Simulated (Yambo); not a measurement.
System: BN, space group R3m (No. 160), 2 atoms in the primitive cell; a = 2.502 Å, c = 10.119 Å (hexagonal axes). Starting point: LDA, PseudoDojo 0.4.1 SR LDA standard, no spin polarisation, no spin-orbit coupling, 6×6×6 k mesh, 1143 eV cutoff, fixed occupations (Yambo). Many-body step: G0W0 with frequency dependence of W plasmon pole, bands in the response 154, bands in the self-energy 154, cutoff of the response matrix 12 Ry and cutoff of exchange and Vxc 84 Ry.

In LDA the smallest gap over these k points is 4.13 eV, with direct gaps of 4.59 eV at (0.00, 0.33, −0.33), 5.33 eV at F and 6.18 eV at Γ.

Q: What does G0W0 give?

A: Over the k points that were corrected, the smallest gap goes from 4.13 eV in LDA ((0.00, 0.33, −0.33) to F) to 5.87 eV in G0W0 ((0.00, 0.33, −0.33) to F), a change of +1.74 eV (+42 %). Counted from the valence top, the lowest empty level moves by +1.77 eV at (0.00, 0.33, −0.33), +1.74 eV at F and +1.61 eV at Γ: a spread of 0.16 eV on a mean of 1.71 eV, so one scissor shift describes this level well. Only two empty levels a point were corrected, so a higher one could drop under them. The top filled level also moves against the valence top, by −0.34 eV at Γ. The quasiparticle weight (renormalisation factor) lies between 0.80 and 0.85 for the top filled and first empty levels.

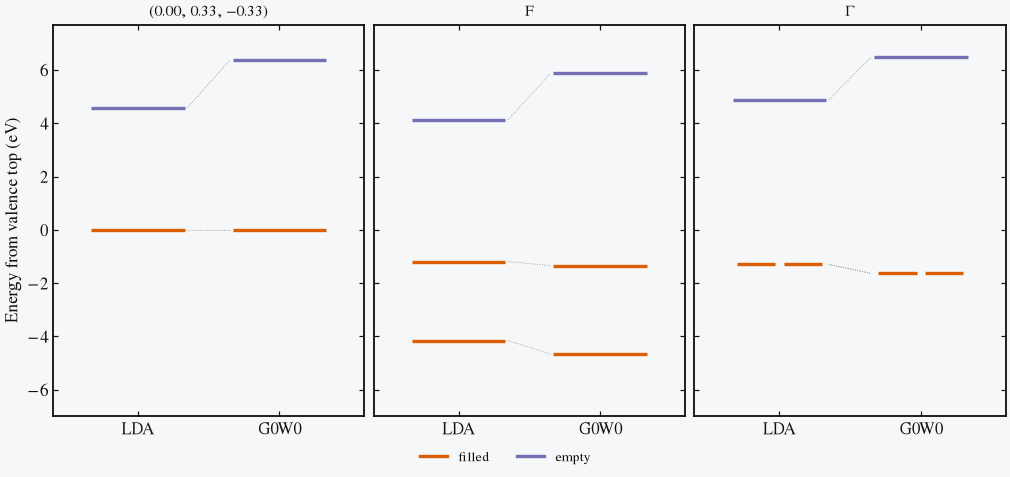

Levels at (0.00, 0.33, −0.33), F and Γ in LDA and in G0W0, each set counted from its own valence top. Only the states that were corrected are drawn, so degenerate partners can be missing. In reduced coordinates of the cell that was run, F is (0.5, 0.5, 0).

| k point | LDA direct gap (eV) | G0W0 direct gap (eV) |
| --- | --- | --- |
| (0.00, 0.33, −0.33) | 4.59 | 6.36 |
| F | 5.33 | 7.22 |
| Γ | 6.18 | 8.12 |

The k mesh is coarse (spacing up to 0.49 Å⁻¹), so the values aren't converged. The usual form of BN is layered hexagonal. Bands, cutoffs and mesh are finite, so these values aren't at the basis limit.

The Yambo run behind this (2 atoms in its input) took 31 min (wall time) on one thread of AMD EPYC 7R43 (Zen 3). The host was shared with other jobs. The ground-state run before it isn't counted.
